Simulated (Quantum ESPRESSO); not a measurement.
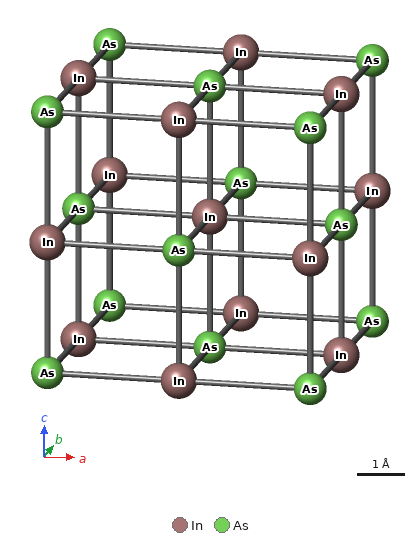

*The structure as given in the input (ball-and-stick view of the cell 4 times as large as that of the calculation, set on its symmetry axes, seen slightly off an axis). An atom can appear more than once, as a periodic image.*

Near neighbours in the periodic cell (some may lie outside the picture): In has 6 As at 2.88 Å; As has 6 In at 2.88 Å.

## Single-point calculation of InAs

The run: single-point calculation of InAs (Fm-3m, 2 atoms in the cell). Method and program: Kohn-Sham DFT of a periodic cell, PBE, SSSP 1.3 efficiency PBE, no spin polarisation (Quantum ESPRESSO 7.5).

The structure derives from a Materials Project entry.

### Input
```
&CONTROL
  calculation = 'scf'
  prefix = 'pwscf'
  outdir = './tmp'
  pseudo_dir = './pseudo'
  tprnfor = .true.
  tstress = .true.
  disk_io = 'nowf'
/
&SYSTEM
  ibrav = 0
  nat = 2
  ntyp = 2
  ecutwfc = 55
  ecutrho = 440
  nbnd = 15
  occupations = 'smearing'
  smearing = 'fd'
  degauss = 0.00367493
/
&ELECTRONS
  conv_thr = 4d-10
  electron_maxstep = 120
  mixing_beta = 0.5
/
ATOMIC_SPECIES
In   114.8180 In.pbe-dn-rrkjus_psl.0.2.2.UPF
As    74.9216 As.pbe-n-rrkjus_psl.0.2.UPF
CELL_PARAMETERS angstrom
   0.0000000000    2.8773040000    2.8773040000
   2.8773040000    0.0000000000    2.8773040000
   2.8773040000    2.8773040000    0.0000000000
ATOMIC_POSITIONS crystal
In     0.5000000000    0.5000000000    0.5000000000
As     0.0000000000    0.0000000000    0.0000000000
K_POINTS automatic
8 8 8 0 0 0
```

Hardware: 1 thread of AMD EPYC (Zen 3), 16 GiB of memory available, shared host.

Launch command:
```bash
OMP_NUM_THREADS=1 pw.x -in pw.in > pw.out
```

### What the program printed
```
This program is part of the open-source Quantum ESPRESSO suite
     for quantum simulation of materials; please cite
         "P. Giannozzi et al., J. Phys.:Condens. Matter 21 395502 (2009);
         "P. Giannozzi et al., J. Phys.:Condens. Matter 29 465901 (2017);
         "P. Giannozzi et al., J. Chem. Phys. 152 154105 (2020);
          URL
     in publications or presentations arising from this work. More details at

     file In.pbe-dn-rrkjus_psl.0.2.2.UPF: wavefunction(s)  5S renormalized
     Message from routine setup:
     using ibrav=0 with symmetry is DISCOURAGED, use correct ibrav instead

     G-vector sticks info
     --------------------
     sticks:   dense  smooth     PW     G-vecs:    dense   smooth      PW
     Sum        1789     913    265                50237    17837    2891

     Using Slab Decomposition

     bravais-lattice index     =            0
     lattice parameter (alat)  =       7.6895  a.u.
     unit-cell volume          =     321.5021 (a.u.)^3
     number of atoms/cell      =            2
     number of atomic types    =            2
     number of electrons       =        18.00
     number of Kohn-Sham states=           15
     kinetic-energy cutoff     =      55.0000  Ry
     charge density cutoff     =     440.0000  Ry
     scf convergence threshold =      4.0E-10
     mixing beta               =       0.5000
     number of iterations used =            8  plain     mixing
     Exchange-correlation= PBE
                           (   1   4   3   4   0   0   0)

     celldm(1)=   7.689527  celldm(2)=   0.000000  celldm(3)=   0.000000
     celldm(4)=   0.000000  celldm(5)=   0.000000  celldm(6)=   0.000000

     crystal axes: (cart. coord. in units of alat)
               a(1) = (   0.000000   0.707107   0.707107 )
               a(2) = (   0.707107   0.000000   0.707107 )
               a(3) = (   0.707107   0.707107   0.000000 )

     reciprocal axes: (cart. coord. in units 2 pi/alat)
               b(1) = ( -0.707107  0.707107  0.707107 )
               b(2) = (  0.707107 -0.707107  0.707107 )
               b(3) = (  0.707107  0.707107 -0.707107 )

     PseudoPot. # 1 for In read from file:
     In.pbe-dn-rrkjus_psl.0.2.2.UPF
     Pseudo is Ultrasoft + core correction, Zval = 13.0
     Generated using "atomic" code by A. Dal Corso  v.5.0.99 svn rev. 10869
     Using radial grid of 1241 points,  6 beta functions with:
                l(1) =   0
                l(2) =   0
                l(3) =   1
                l(4) =   1
                l(5) =   2
                l(6) =   2
     Q(r) pseudized with 0 coefficients

     PseudoPot. # 2 for As read from file:
     As.pbe-n-rrkjus_psl.0.2.UPF
     Pseudo is Ultrasoft + core correction, Zval =  5.0
     Generated using "atomic" code by A. Dal Corso  v.5.0.99 svn rev. 10869
     Using radial grid of 1209 points,  4 beta functions with:
                l(1) =   0
                l(2) =   0
                l(3) =   1
                l(4) =   1
     Q(r) pseudized with 0 coefficients

     atomic species   valence    mass     pseudopotential
     In               13.00   114.81800     In( 1.00)
     As                5.00    74.92160     As( 1.00)

     48 Sym. Ops., with inversion, found

   Cartesian axes

     site n.     atom                  positions (alat units)
         1        In     tau(   1) = (   0.7071068   0.7071068   0.7071068  )
         2        As     tau(   2) = (   0.0000000   0.0000000   0.0000000  )

     number of k points=    29  Fermi-Dirac smearing, width (Ry)=  0.0037
                       cart. coord. in units 2pi/alat
        k(    1) = (   0.0000000   0.0000000   0.0000000), wk =   0.0039062
        k(    2) = (   0.0883883   0.0883883  -0.0883883), wk =   0.0312500
        k(    3) = (   0.1767767   0.1767767  -0.1767767), wk =   0.0312500
        k(    4) = (   0.2651650   0.2651650  -0.2651650), wk =   0.0312500
        k(    5) = (  -0.3535534  -0.3535534   0.3535534), wk =   0.0156250
        k(    6) = (   0.1767767   0.0000000   0.0000000), wk =   0.0234375
        k(    7) = (   0.2651650   0.0883883  -0.0883883), wk =   0.0937500
        k(    8) = (   0.3535534   0.1767767  -0.1767767), wk =   0.0937500
        k(    9) = (  -0.2651650  -0.4419417   0.4419417), wk =   0.0937500
        k(   10) = (  -0.1767767  -0.3535534   0.3535534), wk =   0.0937500
        k(   11) = (  -0.0883883  -0.2651650   0.2651650), wk =   0.0937500
        k(   12) = (   0.0000000  -0.1767767   0.1767767), wk =   0.0468750
        k(   13) = (   0.3535534   0.0000000   0.0000000), wk =   0.0234375
        k(   14) = (   0.4419417   0.0883883  -0.0883883), wk =   0.0937500
        k(   15) = (  -0.1767767  -0.5303301   0.5303301), wk =   0.0937500
        k(   16) = (  -0.0883883  -0.4419417   0.4419417), wk =   0.0937500
        k(   17) = (   0.0000000  -0.3535534   0.3535534), wk =   0.0468750
        k(   18) = (   0.5303301  -0.0000000   0.0000000), wk =   0.0234375
        k(   19) = (  -0.0883883  -0.6187184   0.6187184), wk =   0.0937500
        k(   20) = (   0.0000000  -0.5303301   0.5303301), wk =   0.0468750
        k(   21) = (  -0.7071068   0.0000000   0.0000000), wk =   0.0117188
        k(   22) = (   0.3535534   0.1767767   0.0000000), wk =   0.0937500
        k(   23) = (  -0.2651650  -0.4419417   0.6187184), wk =   0.1875000
        k(   24) = (  -0.1767767  -0.3535534   0.5303301), wk =   0.0937500
        k(   25) = (  -0.1767767  -0.5303301   0.7071068), wk =   0.0937500
        k(   26) = (  -0.0883883  -0.4419417   0.6187184), wk =   0.1875000
        k(   27) = (   0.0000000  -0.3535534   0.5303301), wk =   0.0937500
        k(   28) = (  -0.7071068   0.1767767  -0.0000000), wk =   0.0468750
        k(   29) = (  -0.7071068   0.3535534   0.0000000), wk =   0.0234375

     Dense  grid:    50237 G-vectors     FFT dimensions: (  54,  54,  54)

     Smooth grid:    17837 G-vectors     FFT dimensions: (  40,  40,  40)

     Initial potential from superposition of free atoms

     starting charge      17.9960, renormalised to      18.0000
     Starting wfcs are   13 randomized atomic wfcs +    2 random wfcs

     Self-consistent Calculation

     iteration #  1     ecut=    55.00 Ry     beta= 0.50
     Davidson diagonalization with overlap
     ethr =  1.00E-02,  avg # of iterations =  4.5

     Threshold (ethr) on eigenvalues was too large:
     Diagonalizing with lowered threshold

     Davidson diagonalization with overlap
     ethr =  2.91E-04,  avg # of iterations =  3.6

     total energy              =    -163.03246904 Ry
     estimated scf accuracy    <       0.05184988 Ry

     iteration #  2     ecut=    55.00 Ry     beta= 0.50
     Davidson diagonalization with overlap
     ethr =  2.88E-04,  avg # of iterations =  2.2

     total energy              =    -163.04678191 Ry
     estimated scf accuracy    <       0.00462225 Ry

     iteration #  3     ecut=    55.00 Ry     beta= 0.50
     Davidson diagonalization with overlap
     ethr =  2.57E-05,  avg # of iterations =  3.6

     total energy              =    -163.04780822 Ry
     estimated scf accuracy    <       0.00051507 Ry

     iteration #  4     ecut=    55.00 Ry     beta= 0.50
     Davidson diagonalization with overlap
     ethr =  2.86E-06,  avg # of iterations =  4.7

     total energy              =    -163.04794072 Ry
     estimated scf accuracy    <       0.00004448 Ry

     iteration #  5     ecut=    55.00 Ry     beta= 0.50
     Davidson diagonalization with overlap
     ethr =  2.47E-07,  avg # of iterations =  3.6

     total energy              =    -163.04796035 Ry
     estimated scf accuracy    <       0.00000550 Ry

     iteration #  6     ecut=    55.00 Ry     beta= 0.50
     Davidson diagonalization with overlap
     ethr =  3.06E-08,  avg # of iterations =  2.9

     total energy              =    -163.04796219 Ry
     estimated scf accuracy    <       0.00000009 Ry

     iteration #  7     ecut=    55.00 Ry     beta= 0.50
     Davidson diagonalization with overlap
     ethr =  5.26E-10,  avg # of iterations =  4.7

     total energy              =    -163.04796227 Ry
     estimated scf accuracy    <       0.00000011 Ry

     iteration #  8     ecut=    55.00 Ry     beta= 0.50
     Davidson diagonalization with overlap
     ethr =  5.26E-10,  avg # of iterations =  2.0

     total energy              =    -163.04796230 Ry
     estimated scf accuracy    <          9.6E-10 Ry

     iteration #  9     ecut=    55.00 Ry     beta= 0.50
     Davidson diagonalization with overlap
     ethr =  5.34E-12,  avg # of iterations =  4.4

     total energy              =    -163.04796230 Ry
     estimated scf accuracy    <          6.8E-10 Ry

     iteration # 10     ecut=    55.00 Ry     beta= 0.50
     Davidson diagonalization with overlap
     ethr =  3.76E-12,  avg # of iterations =  1.4

     End of self-consistent calculation

          k = 0.0000 0.0000 0.0000 (  2229 PWs)   bands (ev):

    -6.0442  -6.0442  -6.0222  -6.0222  -6.0222  -3.8180   7.6176   8.0941
     8.0941   8.0941  15.4725  15.4725  15.8438  15.8442  15.8442

          k = 0.0884 0.0884-0.0884 (  2193 PWs)   bands (ev):

    -6.0499  -6.0499  -6.0223  -6.0153  -6.0153  -3.6507   5.9149   8.1188
     8.1188   9.5198  14.2876  14.5740  14.5740  15.8868  16.0132

          k = 0.1768 0.1768-0.1768 (  2208 PWs)   bands (ev):

    -6.0665  -6.0665  -6.0237  -5.9958  -5.9958  -3.1766   4.0291   8.2106
     8.2106  10.4082  13.0806  13.0806  13.3301  16.1217  17.0753

          k = 0.2652 0.2652-0.2652 (  2211 PWs)   bands (ev):

    -6.0838  -6.0838  -6.0261  -5.9755  -5.9755  -2.5317   2.4727   8.3656
     8.3656  10.4867  11.9803  11.9803  12.8551  17.5096  18.7282

          k =-0.3536-0.3536 0.3536 (  2252 PWs)   bands (ev):

    -6.0910  -6.0910  -6.0273  -5.9669  -5.9669  -2.1604   1.7873   8.4593
     8.4593  10.4163  11.5586  11.5586  12.7061  18.9699  20.2858

          k = 0.1768 0.0000 0.0000 (  2193 PWs)   bands (ev):

    -6.0659  -6.0394  -6.0275  -6.0116  -6.0116  -3.5889   5.9574   7.7208
     7.7208  10.1942  13.1105  14.3494  15.2215  15.2215  17.2407

          k = 0.2652 0.0884-0.0884 (  2215 PWs)   bands (ev):

    -6.0930  -6.0451  -6.0291  -6.0000  -5.9936  -3.2015   4.6101   7.4939
     7.7138  10.6143  12.2001  13.9194  14.6208  15.3853  17.7259

          k = 0.3536 0.1768-0.1768 (  2215 PWs)   bands (ev):

    -6.1150  -6.0625  -6.0255  -5.9879  -5.9729  -2.5848   3.0513   7.5344
     7.6354  10.0888  12.0528  13.4594  14.2747  15.7680  18.8843

          k =-0.2652-0.4419 0.4419 (  2217 PWs)   bands (ev):

    -6.1207  -6.0785  -6.0217  -5.9783  -5.9647  -2.0575   2.0462   7.2485
     7.8505  10.0548  11.8584  12.4996  14.4393  17.3066  20.1291

          k =-0.1768-0.3536 0.3536 (  2221 PWs)   bands (ev):

    -6.1072  -6.0842  -6.0202  -5.9768  -5.9734  -2.1943   2.2644   6.8956
     8.3225  10.5829  11.7259  11.9838  14.5699  17.6583  18.4504

          k =-0.0884-0.2652 0.2652 (  2205 PWs)   bands (ev):

    -6.0813  -6.0773  -6.0209  -5.9926  -5.9856  -2.8165   3.4836   6.8522
     8.6271  11.3738  11.6870  12.1754  14.3855  16.8294  16.8877

          k = 0.0000-0.1768 0.1768 (  2201 PWs)   bands (ev):

    -6.0635  -6.0571  -6.0229  -6.0096  -6.0007  -3.3740   4.9179   7.2983
     8.5061  10.5974  13.0357  13.1929  14.2164  15.9386  16.7969

          k = 0.3536 0.0000 0.0000 (  2221 PWs)   bands (ev):

    -6.1468  -6.0404  -6.0278  -5.9849  -5.9849  -2.8939   4.6879   6.9517
     6.9517   9.0353  13.1440  13.7723  15.7833  15.7833  19.4083

          k = 0.4419 0.0884-0.0884 (  2213 PWs)   bands (ev):

    -6.1887  -6.0412  -6.0325  -5.9740  -5.9669  -2.3404   3.7646   6.5065
     6.7481   8.2061  13.1155  14.6284  15.4112  16.3809  20.3809

          k =-0.1768-0.5303 0.5303 (  2218 PWs)   bands (ev):

    -6.1969  -6.0490  -6.0291  -5.9754  -5.9581  -1.7829   2.7681   5.6625
     6.9296   8.5523  13.5369  14.3794  15.1730  16.7510  20.6396

          k =-0.0884-0.4419 0.4419 (  2227 PWs)   bands (ev):

    -6.1706  -6.0659  -6.0103  -5.9877  -5.9653  -1.7130   2.5218   5.2017
     7.4670   9.2563  13.3519  13.4248  15.8399  17.3106  18.7441

          k = 0.0000-0.3536 0.3536 (  2217 PWs)   bands (ev):

    -6.1240  -6.0764  -6.0083  -5.9906  -5.9807  -2.2253   2.9772   5.5601
     8.2040  10.2642  12.4631  12.7708  14.8704  17.3592  18.6663

          k = 0.5303-0.0000 0.0000 (  2217 PWs)   bands (ev):

    -6.2539  -6.0533  -6.0161  -5.9562  -5.9562  -1.8891   3.9230   6.3063
     6.3063   6.4196  12.4050  16.7367  16.8487  16.8487  20.4800

          k =-0.0884-0.6187 0.6187 (  2209 PWs)   bands (ev):

    -6.2726  -6.0498  -6.0215  -5.9537  -5.9489  -1.4518   3.5981   4.7539
     6.2884   7.1655  12.7046  16.4008  16.5815  17.7985  21.5993

          k = 0.0000-0.5303 0.5303 (  2219 PWs)   bands (ev):

    -6.2384  -6.0409  -6.0311  -5.9685  -5.9541  -1.3678   3.2411   4.1225
     6.6984   8.1564  13.7887  15.0062  16.2336  16.8392  19.7744

          k =-0.7071 0.0000 0.0000 (  2200 PWs)   bands (ev):

    -6.3031  -6.0587  -6.0113  -5.9438  -5.9438  -1.2885   3.5908   5.3482
     6.0642   6.0642  12.1587  17.5161  17.5161  18.3209  21.3983

          k = 0.3536 0.1768 0.0000 (  2202 PWs)   bands (ev):

    -6.1285  -6.0494  -6.0296  -5.9855  -5.9827  -2.7242   3.8449   6.4666
     7.7957   9.8805  12.7191  13.8109  14.1214  16.2347  18.8341

          k =-0.2652-0.4419 0.6187 (  2211 PWs)   bands (ev):

    -6.1535  -6.0627  -6.0203  -5.9841  -5.9680  -2.1008   2.8436   6.0060
     7.1966  10.0757  12.0511  14.1172  14.8252  16.8382  19.4241

          k =-0.1768-0.3536 0.5303 (  2216 PWs)   bands (ev):

    -6.1621  -6.0694  -6.0115  -5.9893  -5.9610  -1.7585   2.3203   6.0008
     6.7805  10.3699  11.5725  14.1943  15.6380  17.5017  18.0261

          k =-0.1768-0.5303 0.7071 (  2221 PWs)   bands (ev):

    -6.2251  -6.0393  -6.0352  -5.9676  -5.9565  -1.8056   3.4133   5.7451
     5.7925   8.4882  13.2796  14.2135  16.5169  17.2094  20.7707

          k =-0.0884-0.4419 0.6187 (  2223 PWs)   bands (ev):

    -6.2245  -6.0484  -6.0228  -5.9821  -5.9501  -1.4371   3.0747   4.7795
     5.7062   9.4605  13.1113  14.3820  16.2377  17.5424  19.2217

          k = 0.0000-0.3536 0.5303 (  2215 PWs)   bands (ev):

    -6.1944  -6.0601  -6.0037  -5.9994  -5.9569  -1.5869   2.8945   4.8508
     6.2527  10.2781  12.0939  15.1775  15.2724  17.8263  18.2579

          k =-0.7071 0.1768-0.0000 (  2224 PWs)   bands (ev):

    -6.2711  -6.0434  -6.0278  -5.9622  -5.9438  -1.2866   3.8577   4.0892
     5.5433   8.1483  13.0723  15.0950  17.3395  17.8769  20.6264

          k =-0.7071 0.3536 0.0000 (  2208 PWs)   bands (ev):

    -6.2329  -6.0503  -6.0044  -6.0044  -5.9438  -1.2846   3.5437   4.5920
     4.5920  10.4649  12.3707  15.1413  15.1413  18.9231  18.9231

     the Fermi energy is     8.2905 ev

!    total energy              =    -163.04796230 Ry
     estimated scf accuracy    <          4.3E-11 Ry
     smearing contrib. (-TS)   =      -0.00084737 Ry
     internal energy E=F+TS    =    -163.04711493 Ry

     The total energy is F=E-TS. E is the sum of the following terms:
     one-electron contribution =     -50.53929010 Ry
     hartree contribution      =      39.14422660 Ry
     xc contribution           =     -56.83243679 Ry
     ewald contribution        =     -94.81961463 Ry

     convergence has been achieved in  10 iterations

     Forces acting on atoms (cartesian axes, Ry/au):

     atom    1 type  1   force =     0.00000000    0.00000000   -0.00000000
     atom    2 type  2   force =    -0.00000000    0.00000000    0.00000000

     Total force =     0.000000     Total SCF correction =     0.000000

     Computing stress (Cartesian axis) and pressure

          total   stress  (Ry/bohr**3)                   (kbar)     P=       -0.16
  -0.00000106  -0.00000000  -0.00000000           -0.16       -0.00       -0.00
  -0.00000000  -0.00000106  -0.00000000           -0.00       -0.16       -0.00
  -0.00000000  -0.00000000  -0.00000106           -0.00       -0.00       -0.16

=------------------------------------------------------------------------------=
   JOB DONE.
=------------------------------------------------------------------------------=
```

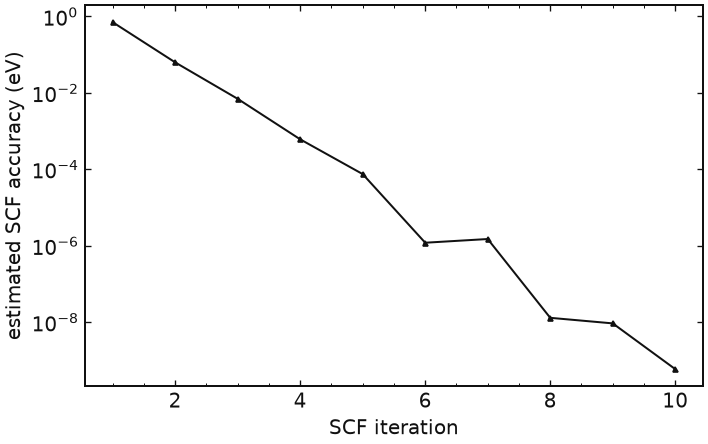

*Convergence of the self-consistent field: estimated SCF accuracy against the iteration.*

The field takes 10 iterations in all.

### Key numbers

| quantity | value |
| --- | --- |
| outcome | converged |
| space group (tolerance 0.01 Å) | Fm-3m (225) |
| electrons treated | 18 |
| free energy | −2218.3805 eV |
| Fermi energy | 8.291 eV |
| gap on the k-point mesh | none (metallic) |
| pressure | −0.02 GPa |
| largest force (length of the vector) | under 0.001 eV/Å |
| wall time | 24 s |
| peak memory | 0.24 GiB |
